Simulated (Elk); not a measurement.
**Energy of InAs along an even scaling of the cell**

System: InAs (F-43m, 2 atoms in the cell).
Method: Kohn-Sham DFT of a periodic cell, LDA, APW+lo converged, no spin polarisation (Elk 11.2.3 (patched build)).

The 7 runs differ only in the geometry, by an even scaling of the cell at fixed fractional positions. The structure derives from an entry of the Crystallography Open Database.

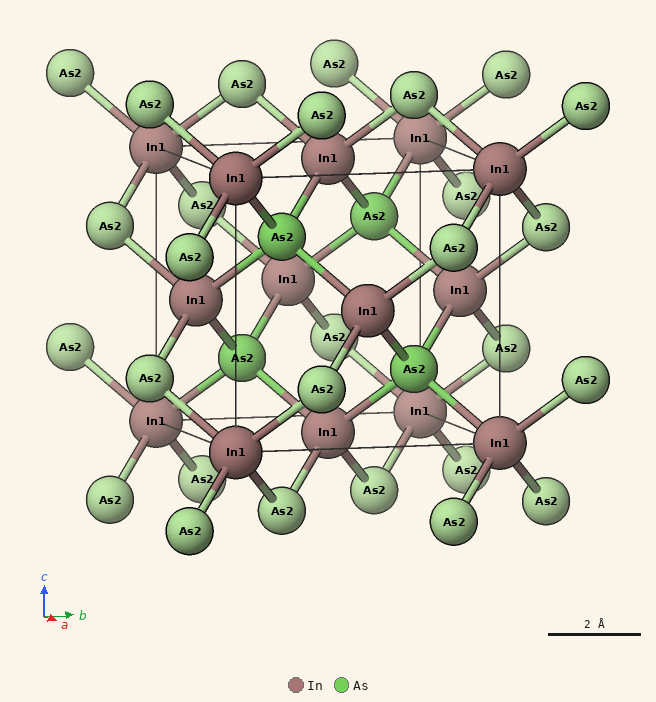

Figure 1. The structure of run 4 (ball-and-stick view of the cell 4 times as large as that of the calculation, set on its symmetry axes, seen slightly off an axis; neighbours outside the cell are drawn fainter; atoms are numbered from 1 in the order of the input). An atom can appear more than once, as a periodic image.

## Input of run 4
```
tasks
  0

xctype
  3

rgkmax
  10.0

gmaxvr
  20.0

lmaxapw
  10

lmaxo
  8

nrmtscf
  1.5

nxlo
  2

lorbcnd
  .true.

nempty
  8

epspot
  1e-06

epsengy
  1e-05

maxscl
  120

stype
  3

swidth
  0.001837466

tforce
  .true.

sppath
  './'

avec
  0.00000000000 5.70319344412 5.70319344412
  5.70319344412 0.00000000000 5.70319344412
  5.70319344412 5.70319344412 0.00000000000

atoms
  2
  'In.in'
  1
  0.0000000000 0.0000000000 0.0000000000   0.000 0.000 0.000
  'As.in'
  1
  0.7500000000 0.7500000000 0.7500000000   0.000 0.000 0.000

ngridk
  8 8 8
```

Command:
```bash
OMP_NUM_THREADS=2 elk
```

Run 5 has the same physical settings and fractional positions; its lattice vectors (Å) are:
```
   0.000000    3.037987    3.037987
   3.037987    0.000000    3.037987
   3.037987    3.037987    0.000000
```

## Results, with one run withheld

```csv
run,volume per atom (Å³),"free energy per atom, from the lowest run given (meV)"
1,25.840,17.76
2,26.389,6.97
3,26.939,1.15
4,27.489,0.00
5,28.039,?
6,28.588,9.32
7,29.138,18.94
```

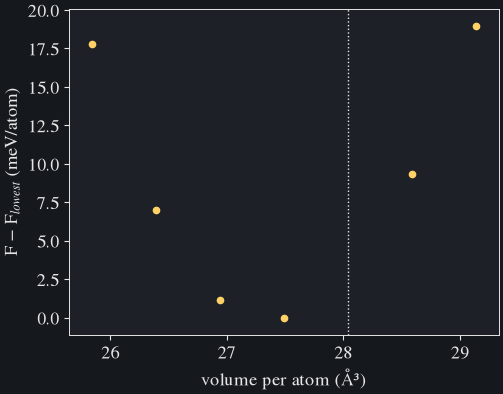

Figure 2. Free energy per atom of the runs given; the dotted line marks run 5.

Estimate the energy of run 5 from the others.

A cubic polynomial in V^(−2/3) (the Birch–Murnaghan form), fitted to the 6 runs given, misses them by at most 0.04 meV per atom. With x = V^(−2/3) − 0.11014 Å⁻², it reads F = −0.10242 + 41.046 x + 9.5358e+05 x² + 3.8134e+06 x³ (meV per atom). At run 5 it gives 2.86 meV per atom, and the run itself gives 2.82. The fit has its minimum at 27.366 Å³ per atom, where V d²F/dV² gives 60.2 GPa: the bulk modulus at this level, since symmetry fixes the shape and the positions.

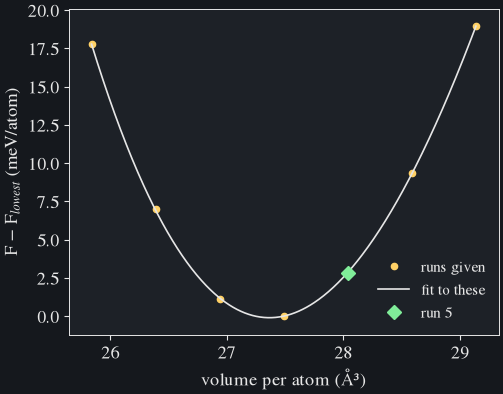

Figure 3. The fit and the withheld run.

## End of the output (run 5)
```
[...]
 core                        :    48.00000000
 valence                     :    34.00000000
 interstitial                :    4.004875863
 muffin-tins (core leakage)
  species : 1 (In)
   atom 1                    :    46.96485249     (  0.4067629987E-03)
  species : 2 (As)
   atom 1                    :    31.03027165     (  0.4368387476E-03)
 total in muffin-tins        :    77.99512414
 total calculated charge     :    81.99921068
 total charge                :    82.00000000
 error                       :   0.7893176458E-03

┌──────────────────────────────┐
│ Self-consistent loop stopped │
└──────────────────────────────┘

Warning : core states of species 1 leak from the muffin-tin :   0.4067629987E-03

Warning : core states of species 2 leak from the muffin-tin :   0.4368387476E-03

Wrote STATE.OUT

Forces :
 species :    1 (In)
  atom :    1
   Hellmann-Feynman          :    -0.00000000    0.00000000    0.00000000
   IBS                       :     0.00000000   -0.00000000   -0.00000000
   total force               :    -0.00000000   -0.00000000   -0.00000000
   total magnitude           :     0.00000000
 species :    2 (As)
  atom :    1
   Hellmann-Feynman          :    -0.00000000    0.00000000    0.00000000
   IBS                       :     0.00000000   -0.00000000   -0.00000000
   total force               :     0.00000000    0.00000000    0.00000000
   total magnitude           :     0.00000000
```

Warnings of the run: core states of species 1 leak from the muffin-tin; core states of species 2 leak from the muffin-tin.

Timing: 7 timed runs behind this (LDA equation of state; inputs of 2 atoms) needed 2.6 to 3.3 min of wall time each (median 2.9 min), on 2 threads of Arm Neoverse V2. The hosts were shared with other jobs.
